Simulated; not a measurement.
# Energy of Se along a strain of the cell

System: Se (3 atoms in the cell).
Method: DFT, LDA, all-electron LAPW, scalar-relativistic, no spin polarisation.

The 6 runs differ only in the geometry, by a strain of the cell at fixed fractional positions. Against run 4, the strain is εxx = η and εyy = η. The structure derives from an entry of the Crystallography Open Database.

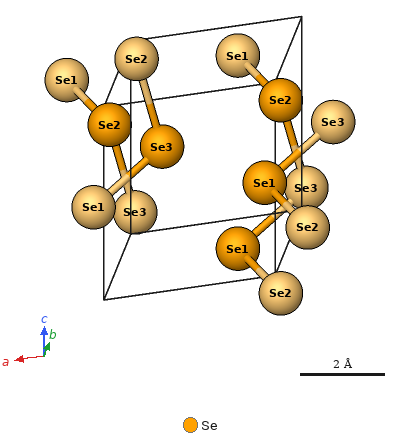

Figure 1. The structure of run 4 (ball-and-stick view of the cell of the calculation, seen at an oblique angle; neighbours outside the cell are drawn fainter; atoms are numbered from 1 in the order of the input).

### Input of run 4
```yaml
crystal:
  lattice:
    - [4.3987213744, 0.0, 0.0]
    - [-2.1993606872, 3.8094044544, 0.0]
    - [0.0, 0.0, 4.94945]
  atoms:
    - { symbol: Se, position: [0.217, 0.0, 0.1666666667] }
    - { symbol: Se, position: [0.0, 0.217, 0.8333333333] }
    - { symbol: Se, position: [0.783, 0.783, 0.5] }
kpoints:
  mp_grid: { grid: [8, 8, 6] }
  band_path:
    path:
      - [0.0, 0.0, 0.0]
      - [0.5, 0.0, 0.0]
      - [0.3333333333, 0.3333333333, 0.0]
      - [0.0, 0.0, 0.0]
      - [0.0, 0.0, 0.5]
      - [0.5, 0.0, 0.5]
      - [0.3333333333, 0.3333333333, 0.5]
      - [0.0, 0.0, 0.5]
      - [0.5, 0.0, 0.5]
    npoints: 5
scf:
  occupations: { method: fermi_dirac, width: 0.03 }
hamiltonian:
  xc: lda
  pseudopotentials: { kind: all_electron, lapw: { basis_error: 0.0005 } }
output:
  forces: true
  stress: true
  eigenvalues: true
```

Command:
```bash
dft run input.yaml --threads 1 --pin off --max-ram 6144MiB --backend cpu --events-out ev --progress --plain --runs-dir out
```

Run 5 differs from it as follows:
```diff
-    - [4.3987213744, 0.0, 0.0]
-    - [-2.1993606872, 3.8094044544, 0.0]
+    - [4.4422730712, 0.0, 0.0]
+    - [-2.2211365356, 3.8471213302, 0.0]
```

### Results, with one run withheld

| run | strain parameter η (%) | free energy per atom, from the lowest run given (meV) | pressure (GPa) |
| --- | --- | --- | --- |
| 1 | −3.9604 | 21.04 | 4.74 |
| 2 | −2.9703 | 11.23 | 3.52 |
| 3 | −1.9802 | 4.56 | 2.41 |
| 4 | 0.0000 | 0.00 | 0.43 |
| 5 | 0.9901 | ? | ? |
| 6 | 1.9802 | 6.21 | −1.25 |

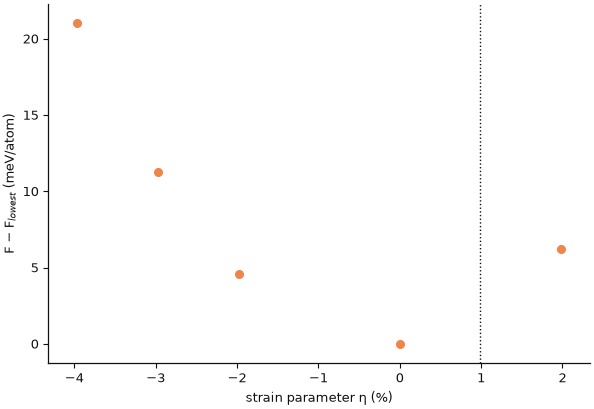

Figure 2. Free energy per atom of the runs given; the dotted line marks run 5.

Fit the runs given and predict run 5.

A cubic polynomial in the coordinate, fitted to the 5 runs given, misses them by under 0.01 meV per atom. With x = η + 1.3861, it reads F = 1.9902 − 3.4334 x + 1.4764 x² − 0.024978 x³ (meV per atom). At run 5 it gives 1.83 meV per atom, and the run itself gives 1.83. The fit has its minimum at η = −0.1868 %.

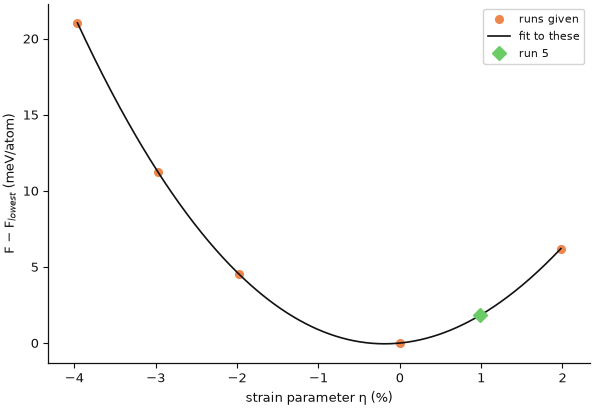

Figure 3. The fit and the withheld run.

### Output, shortened to warnings, some set-up lines, iterations and results (run 5)
```
Basis set: ecut = 364.39723299797424 eV, 1299 PW (Γ), exchange–correlation at level 2
Symmetry: 6 space group operations
k-points: 50 of 384 (time reversal used)
Initial density: superposition of atomic densities (chi_scale 0.1, normalization cell)
[...]
SCF iter   1: F=—  HF=-198119.800546 eV  |F-HF|=—  |Δ(HF+E_count)|=         —  Δρ=2.05e-2  dr2=2.47e-1  ethr=3.44e-4  ⟨swp⟩=2.8  Hψ=13677  notcnv=0
SCF iter   2: F=—  HF=-198119.708753 eV  |F-HF|=—  |Δ(HF+E_count)|=   9.18e-2  Δρ=1.12e-2  dr2=7.85e-2  ethr=3.42e-4  ⟨swp⟩=2.0  Hψ=6374  notcnv=0
SCF iter   3: F=—  HF=-198119.683057 eV  |F-HF|=—  |Δ(HF+E_count)|=   2.57e-2  Δρ=1.69e-3  dr2=2.16e-3  ethr=3.01e-6  ⟨swp⟩=2.0  Hψ=10824  notcnv=0
SCF iter   4: F=—  HF=-198119.684805 eV  |F-HF|=—  |Δ(HF+E_count)|=         —  Δρ=4.91e-4  dr2=2.51e-4  ethr=3.00e-6  ⟨swp⟩=2.0  Hψ=5977  notcnv=0
SCF iter   5: F=—  HF=-198119.684527 eV  |F-HF|=—  |Δ(HF+E_count)|=   2.78e-4  Δρ=1.62e-4  dr2=2.79e-5  ethr=3.49e-7  ⟨swp⟩=2.0  Hψ=5978  notcnv=0
SCF iter   6: F=—  HF=-198119.684527 eV  |F-HF|=—  |Δ(HF+E_count)|=   2.19e-7  Δρ=4.91e-5  dr2=2.90e-6  ethr=3.87e-8  ⟨swp⟩=2.0  Hψ=5977  notcnv=0
SCF iter   7: F=—  HF=-198119.684526 eV  |F-HF|=—  |Δ(HF+E_count)|=   1.28e-6  Δρ=2.55e-5  dr2=6.68e-7  ethr=4.02e-9  ⟨swp⟩=2.0  Hψ=5977  notcnv=0
SCF iter   8: F=-198119.684527 eV  HF=-198119.684527 eV  |F-HF|=1.14e-8  |Δ(HF+E_count)|=   3.79e-7  Δρ=5.58e-6  dr2=3.72e-8  ethr=9.28e-10  ⟨swp⟩=2.8  Hψ=6066  notcnv=0
SCF 1 converged in 8 iterations: F = -198119.684527 eV  dr2 = 3.72e-8
NSCF: frozen V_eff on 41 k-points
SCF converged after 8 iterations
Free energy (F): -198119.684527 eV
Harris-Foulkes:  -198119.684527 eV  (|F-HF|=1.14e-8)
Internal energy: -198119.684527 eV  (E = F + TS)
E sigma→0 (E₀):  -198119.684527 eV
Fermi energy:    7.216327 eV
--- Per-component energies (eV) ---
  E_band       = -4976.824005
  E_kinetic    = 202742.836466
  E_xc         = -6923.404343
  E_electrostatic = -393939.116649  (all electrons and nuclei)
  E_smearing   = -0.000000  (= −TS)
  E_closure    = 0.000000  (closes the sum)
  E_atoms      = -198107.404742  (free atoms, spherical and without spin; not in F)
  Σ components = -198119.684527   (vs F -198119.684527, Δ=0.00e0)
  Basis errors (estimates in eV, not in F): energy 2.5e-4 per atom: plane waves 2.3e-4 (1.3e-4 summed), levels above the bands 1.2e-118, relativity 5.1e-9, radial functions 1.9e-5, core shells 2.0e-9; eigenvalues (radial functions only) 2.4e-7; not estimated: angular momenta, meshes, grids; target …
--- Forces (eV/Å), atoms counted from 1 ---
  atom   1  Se     0.49431304    -0.00000000     0.00000000
  atom   2  Se    -0.24715652     0.42808765    -0.00000000
  atom   3  Se    -0.24715652    -0.42808765     0.00000000
  max |Σ_I F_I| component: 5.55e-17 eV/Å
--- Stress (GPa, compression-positive) ---
       -0.904263       0.000000      -0.000000
        0.000000      -0.904263      -0.000000
       -0.000000      -0.000000       0.477644
  P = ⅓ Tr σ = -0.4436 GPa (-4.436 kbar)
```

Time and hardware: 6 timed runs behind this (inputs of 3 atoms) needed 66 s to 2.1 min of wall time each (median 98 s), on one thread of Arm Neoverse V1 or Intel Xeon Platinum 8488C (Sapphire Rapids). The hosts were shared, so the times are rough. The program was a development build.
